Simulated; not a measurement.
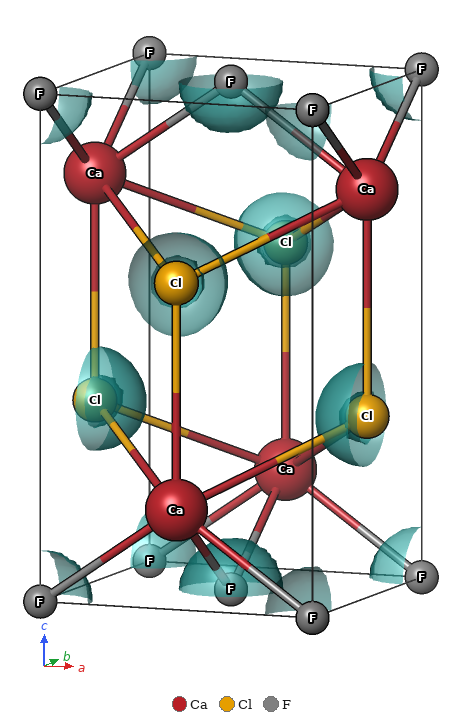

The picture shows: CaClF. Density of the Kohn–Sham states from −3.9 to 0.0 eV about the valence-band maximum (the whole upper valence band), scaled to one electron a cell: teal surface at 0.04 1/Å³, in the conventional cell seen slightly off an axis.

Space group P4/nmm; the calculation finds a residual pressure of about −2 GPa at this fixed cell.

The calculation used DFT PBEsol, scalar-relativistic, plane waves, PAW.

In a PAW calculation such maps are meaningful between the atoms, not at the nuclei.

Q: Describe these states.

A: Projected on a minimal set of atomic orbitals (Löwdin), they are F 2p (50 %) and Cl 3p (50 %).
- In space (atomic cells sized by Bader volumes) the density divides as Cl about 50 %, F about 45 % and Ca little.
- The group holds 24 electrons when full, in the cell of the calculation (6 atoms).

Run time: 6 s on 2 threads of Arm Neoverse N1, with other jobs on the host, peak memory 0.38 GiB.
